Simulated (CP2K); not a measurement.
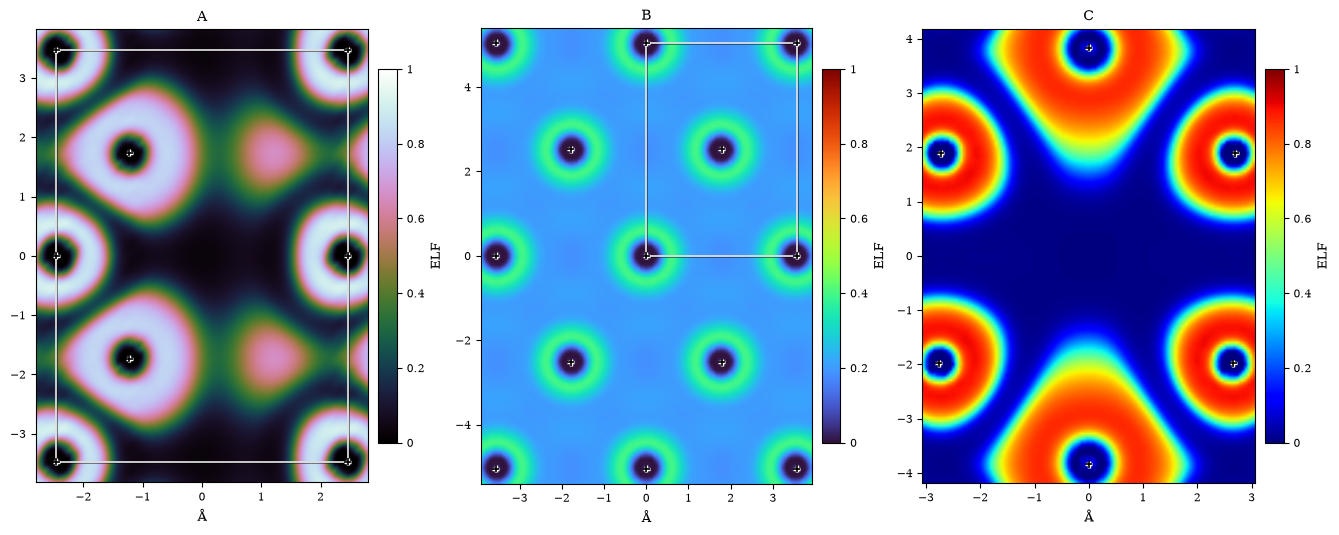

The electron localisation function of 3 systems, each on a plane through atoms (crosses mark nuclei in the plane).

Method: CP2K 2026.2, Kohn-Sham DFT of a periodic cell, PBE, GTH-PBE with UZH-TZVP basis.

System 1: HfN, the (011̄) plane of the conventional cell. Space group F-43m; a structure from a database of computed crystals, not necessarily the ambient phase.

```yaml
crystal:
  lattice:
    - [3.47164, 2.00435, -2.83458]
    - [0.00000, 4.00871, 2.83458]
    - [3.47164, -2.00435, 2.83458]
  atoms:
    - { symbol: Hf, position: [0.00000, 0.00000, 0.00000] }
    - { symbol: Hf, position: [0.00000, 0.50000, 0.50000] }
    - { symbol: Hf, position: [0.50000, 0.50000, 0.00000] }
    - { symbol: Hf, position: [0.50000, 0.00000, 0.50000] }
    - { symbol: N, position: [0.25000, 0.25000, 0.25000] }
    - { symbol: N, position: [0.25000, 0.75000, 0.75000] }
    - { symbol: N, position: [0.75000, 0.75000, 0.25000] }
    - { symbol: N, position: [0.75000, 0.25000, 0.75000] }
```

System 2: Cd, the (011) plane of the conventional cell. Space group Im-3m; a structure from a database of computed crystals, not necessarily the ambient phase.

```
Cd
1.0
     2.06036   -1.45689    2.52341
     2.06036    2.91379    0.00000
    -2.06036    1.45689    2.52341
Cd
2
Direct
  0.00000 0.00000 0.00000
  0.50000 0.50000 0.50000
```

System 3: K2Se, the (101̄) plane of the conventional cell. Space group P1; changed on purpose from its base cell (atoms moved at random by about 0.05 A).

```cif
data_structure
_symmetry_space_group_name_H-M 'P 1'
_symmetry_Int_Tables_number 1
_cell_length_a 5.4278
_cell_length_b 5.4278
_cell_length_c 5.4278
_cell_angle_alpha 60.000
_cell_angle_beta 60.000
_cell_angle_gamma 60.000
_cell_volume 113.07
loop_
_atom_site_label
_atom_site_type_symbol
_atom_site_fract_x
_atom_site_fract_y
_atom_site_fract_z
_atom_site_occupancy
Se1 Se 0.99858 0.00021 0.00735 1
K1 K 0.74395 0.75142 0.75524 1
K2 K 0.24840 0.24767 0.24278 1
```

### Match each panel to its system.

Panel A is system 1, HfN: the plane holds Hf and N. Hf–N (2.13 Å): the ELF peaks at about 0.85 in the valence shell of N, 0.6 Å from its nucleus, and drops to about 0.20 between the two atoms: no shared electron pair shows on this line. Panel B is system 2, Cd: the plane holds Cd. Cd–Cd (3.09 Å): the ELF is about 0.20 at the midpoint (no shared electron pair shows on this line). Panel C is system 3, K2Se: the plane holds Se and K. K–Se (3.25 Å): the ELF is about 0.20 at the midpoint and 0.05 at its lowest between the atoms: a closed-shell, largely ionic contact.

Cost: 3 timed runs behind this (PBE single point) took 46 to 66 s of wall time each, on one thread of Arm Neoverse V1. Launch command of the longest: `OMP_NUM_THREADS=1 cp2k.psmp -i k2se_scf.inp -o k2se_scf.out`. The hosts were shared with other jobs.
